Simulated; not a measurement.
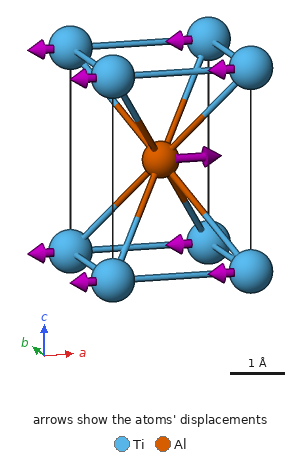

Normal modes of a crystal of TiAl relaxed at 18 GPa, space group P4/mmm (No. 123), at the zone centre. The optical levels lie at 316 (×2), 386 cm⁻¹. One mode is drawn. The purple arrows give the relative displacements of the atoms. The picture is a ball-and-stick view of the cell of the calculation, seen slightly off an axis.

Level of theory: DFT PBEsol, scalar-relativistic, plane waves, PAW. Set-up: plane-wave cutoff 420 eV; k-point mesh 16 × 16 × 10; occupations fermi dirac; smearing width 0.15 eV; target pressure 18 GPa; no spin polarisation.

The frequencies depend somewhat on the k-mesh and the smearing.

Question: To which level does it belong?

Answer: The level at 316 cm⁻¹. This is the E_u mode (doubly degenerate; one member of the set is drawn), the lowest optical level, infrared-active by symmetry. The Al sublattice moves against the Ti sublattice, along a; the kinetic energy is shared as Al 64 %, Ti 36 %. In this calculation the crystal has no gap, so free carriers would screen its infrared response.

Timing: the PBEsol phonon run behind this took 60 s of wall time on one thread of AMD EPYC 7R43 (Zen 3), with a peak memory of 0.86 GiB. Launch command: `dft run input.yaml --threads 1 --pin off --max-ram 3072MiB --backend cpu --events-out ev --progress --plain --runs-dir out`. The host was shared, so the time is rough. The program was a development build.
